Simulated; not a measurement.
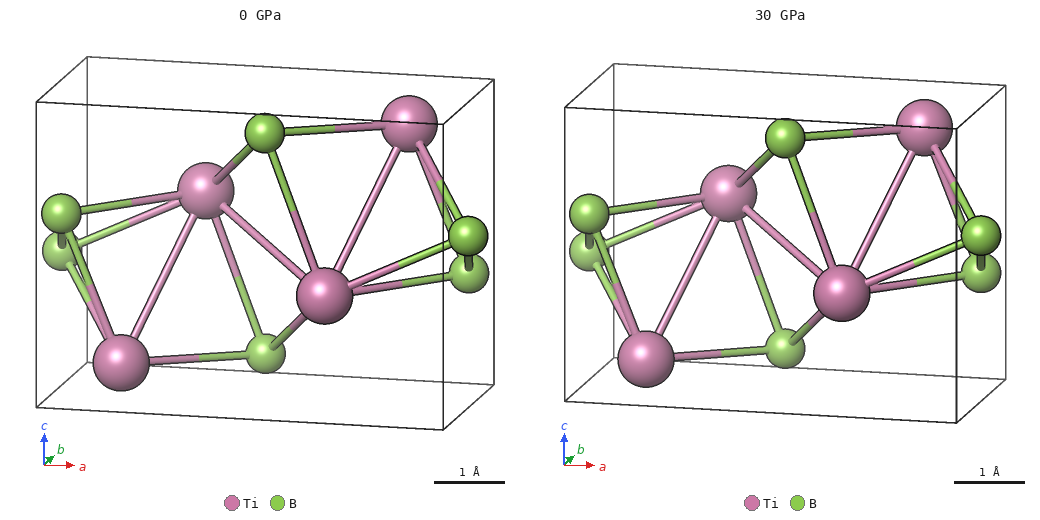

TiB, space group Pnma (No. 62), relaxed (cell and atoms) under a series of hydrostatic pressures; the conventional cell is drawn at the lowest and the highest, to one scale (sticks follow a distance rule). The start was a structure as deposited in the Crystallography Open Database.

Alike in all runs: unnamed code; functional PBEsol; potentials built-in PAW; cutoff 420 eV; k mesh 5 × 9 × 6 on the run's cell of 8 atoms; occupations fermi-dirac, width 0.05 eV; no spin polarisation; no spin-orbit coupling.

```tsv
pressure (GPa)	volume (Å³/atom)	a (Å)	b (Å)	c (Å)
0.0	10.399	6.056	3.034	4.527
2.0	10.307	6.038	3.026	4.512
5.0	10.173	6.011	3.014	4.492
10.0	?	?	?	?
20.0	9.615	5.897	2.962	4.404
30.0	9.312	5.832	2.932	4.356
```

Fit a third-order Birch-Murnaghan equation to the rows given and use it to fill in the volume that is left out.

Answer. The fit gives V0 = 10.40 Å³/atom, B0 = 219 GPa and B0′ = 3.9, which puts the volume at 10.0 GPa at 9.97 Å³/atom. The run gave volume 9.972 Å³/atom; a 5.971 Å; b 2.996 Å; c 4.460 Å.

Which axis yields most up to 30 GPa?

Answer. The axes shrink nearly alike: a −3.7 %, b −3.4 %, c −3.8 %, against −10.5 % in volume.

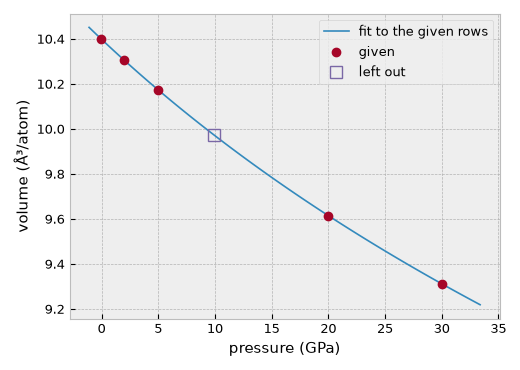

Volume against pressure, with the fit. The structure was kept in its own symmetry, so a change to another phase within this range wouldn't be seen.

Caveat: the plane-wave basis is chosen anew once the cell has moved, so the energies of steps on either side of that aren't comparable.

Timing: 6 timed runs behind this (PBEsol cell relaxation; inputs of 8 atoms) took 21 to 30 s of wall time each (median 26 s), on 4 threads of Arm Neoverse V2. Launch command: `dft run input.yaml --threads 4 --pin off --max-ram 11264MiB --backend cpu --events-out ev --progress --plain --runs-dir out`. The hosts were shared, and the program was a development build.
